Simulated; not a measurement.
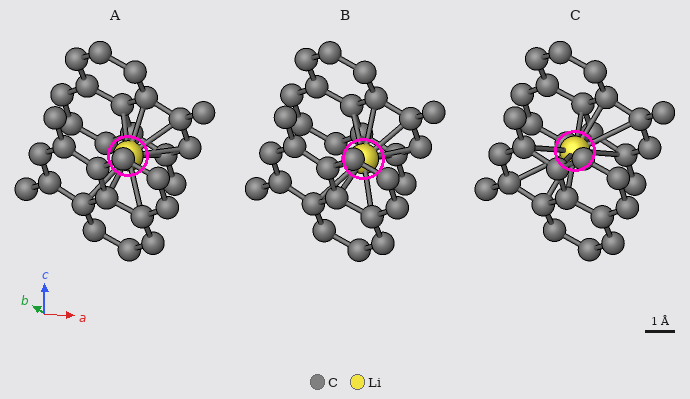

3 geometries from a converged minimum-energy path of a defect cell of composition LiC32 (33 atoms in the cell), shuffled. A ball-and-stick model of the atoms within 3.7 Å of the middle of the path, seen slightly off an axis. The moving atom is ringed, with any periodic copies. Bonds to atoms that aren't drawn are left out.

All numbers below come from DFT PBE+D3(BJ), scalar-relativistic, plane waves, PAW. Settings: plane-wave cutoff 420 eV; k-point mesh 2 × 2 × 2; Gaussian smearing 0.02 eV; 5 movable images; climbing image.

**One of them is the converged climbing image. Which?**

C. In order along the path, whose images run from 0 to 6: C (image 3, +0.130 eV), A (image 5, +0.018 eV), B (image 6, 0.000 eV). The Li atom travels furthest, 1.44 Å from end to end, along [3 −1 −1], on a straight line. At the highest image its nearest neighbour (C) is 2.02 Å away, against 2.01 Å at the start, and the surrounding atoms stand up to 0.05 Å off the mean of their end positions.

Limits of the set-up: the k-point mesh may be coarse for a cell with partly filled bands; the periodic images lie only 6.6 Å apart, so the values are limited by the cell's size.

Cost: 2.3 min on 4 threads of Arm Neoverse V1, with other jobs on the host, peak memory 1.4 GiB.
